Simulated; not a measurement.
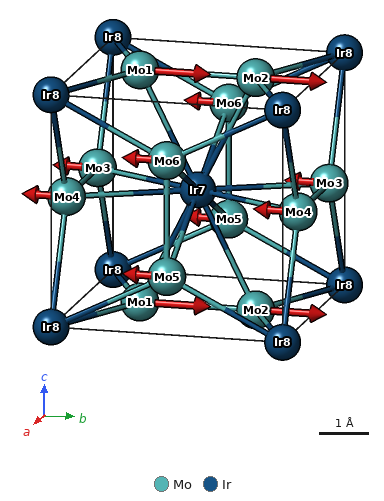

Lattice vibrations of a crystal of Mo₃Ir, at the zone centre. The optical levels lie at 86 (×3), 106 (×3), 123 (×3), 149 (×3), 174 (×3), 191 (×3), 236, 260 (×2) cm⁻¹. One mode is drawn. The red arrows are the displacements of the atoms (eigenvector over the root of the mass), of arbitrary overall length and sign. The picture is a ball-and-stick view of the cell of the calculation, seen slightly off an axis.

Level of theory: DFT PBE, scalar-relativistic, plane waves, PAW. (plane-wave cutoff 420 eV; k-point mesh 8 × 8 × 8; occupations fermi dirac; smearing width 0.15 eV; no spin polarisation)

The frequencies depend somewhat on the k-mesh and the smearing.

Question: Which of these frequencies is the drawn mode's?

Answer: The level at 123 cm⁻¹. This is the T₁u mode (triply degenerate; one member of the set is drawn), optical level 3 of 8, counted from below, infrared-active by symmetry. The Ir atoms hardly move; all motion is along b. In this calculation the crystal has no gap, so free carriers would screen its infrared response.

Run time: the PBE phonon run behind this needed 12 min of wall time on one thread of Intel Xeon Platinum 8488C (Sapphire Rapids), with a peak memory of 1.5 GiB. Launch command: `dft run input.yaml --threads 1 --pin off --max-ram 2560MiB --backend cpu --events-out ev --progress --plain --runs-dir out`. The host was shared with other jobs. The program was a development build.
